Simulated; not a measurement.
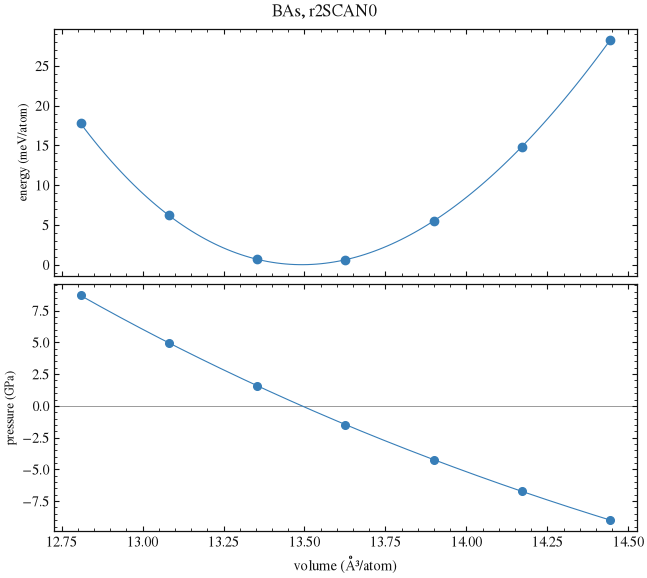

Plotted: energy and pressure against volume for BAs, space group F-43m (No. 216).

The given structure:
```
CELL_PARAMETERS angstrom
0.00000 2.38850 2.38850
2.38850 0.00000 2.38850
2.38850 2.38850 0.00000
ATOMIC_POSITIONS crystal
As 0.75000 0.75000 0.75000
B 0.00000 0.00000 0.00000
```

Method: plane-wave DFT, no spin polarisation; energies at scaled volumes of the given cell, shape and fractions fixed, counted from the fit's minimum, third-order Birch-Murnaghan fit. Level: r2SCAN0.

k mesh 5×5×5; occupations Fermi–Dirac; smearing width 0.05 eV; potentials built-in PAW; wave cutoff 500 eV; density cutoff 2000 eV.

> What equilibrium volume and bulk modulus follow from the curve?

A third-order Birch–Murnaghan fit gives V0 = 13.49 Å³/atom, B0 = 151 GPa and B′ = 4.0.

> What does the pressure do across the range?

It falls from 8.69 GPa at volume 12.81 Å³/atom to −8.99 GPa at 14.44 Å³/atom, and changes sign near 13.50 Å³/atom.

Limits of the calculation: coarse k mesh.

The computed values:

```json
{"volume (Å³/atom)": "12.81", "energy (meV/atom)": "17.77", "pressure (GPa)": "8.69"}
{"volume (Å³/atom)": "13.08", "energy (meV/atom)": "6.20", "pressure (GPa)": "4.96"}
{"volume (Å³/atom)": "13.35", "energy (meV/atom)": "0.68", "pressure (GPa)": "1.59"}
{"volume (Å³/atom)": "13.63", "energy (meV/atom)": "0.61", "pressure (GPa)": "-1.47"}
{"volume (Å³/atom)": "13.90", "energy (meV/atom)": "5.50", "pressure (GPa)": "-4.23"}
{"volume (Å³/atom)": "14.17", "energy (meV/atom)": "14.85", "pressure (GPa)": "-6.73"}
{"volume (Å³/atom)": "14.44", "energy (meV/atom)": "28.24", "pressure (GPa)": "-8.99"}
```

Cost: the r2SCAN0 equation of state behind this (2 atoms in its input) needed 78 s of wall time on 2 threads of Arm Neoverse V1. The host was shared with other jobs. The program was a development build.
